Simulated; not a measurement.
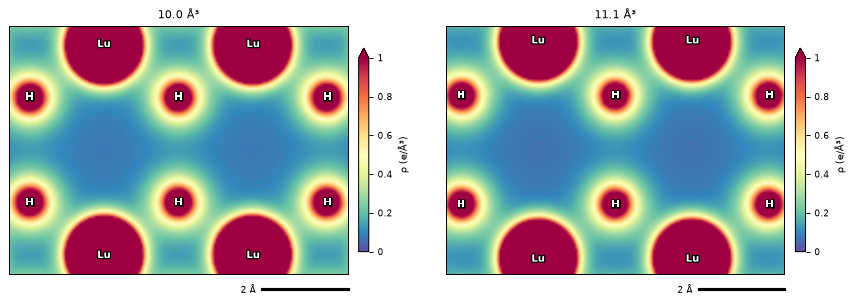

LuH$_{2}$. The valence charge density (pseudo) of cells scaled evenly to different volumes (given per atom above each panel), on the (011̄) plane of each (indices in the axes of the cell below), at one length scale and on one colour scale.

Level of theory: Kohn-Sham DFT of a periodic cell, PBE, built-in PAW.

The density is the valence pseudo-density of a PAW calculation; it isn't the true density close to the nuclei.

The largest cell:

```
Lu H
1.0
     0.00000    2.54962    2.54962
     2.54962    0.00000    2.54962
     2.54962    2.54962    0.00000
Lu H
1 2
Direct
  0.00000 0.00000 0.00000
  0.75000 0.75000 0.75000
  0.25000 0.25000 0.25000
```

| volume (Å³/atom) | Lu–H contact in the plane (Å) | ρ at its midpoint (e/Å³) | pressure (GPa) | 
| --- | --- | --- | --- |
| 9.99 | 2.135 | 0.440 | 5.5 | 
| 10.62 | 2.179 | ? | ? | 
| 11.05 | 2.208 | 0.364 | −3.9 | 

What values belong in the row with question marks?

Answer. Over the known rows ln ρ falls by 2.60 per Å of Lu–H distance (the line through the two), which gives 0.392 e/Å³ at 2.179 Å; the calculation gives 0.391 e/Å³. For the pressure, a straight line in volume between the neighbouring rows gives −0.1 GPa; the calculation gives −0.7, lower because pressure rises ever faster on compression.

Time and hardware: 3 timed runs behind this (PBE single point; inputs of 3 atoms) took 2 to 4.3 s of wall time each, on one thread of Intel Xeon at 2.3 GHz. Launch command: `dft run input.yaml --threads 1 --pin off --max-ram 3584MiB --backend cpu --events-out ev --progress --plain --runs-dir out`. The hosts were shared, and the program was a development build.
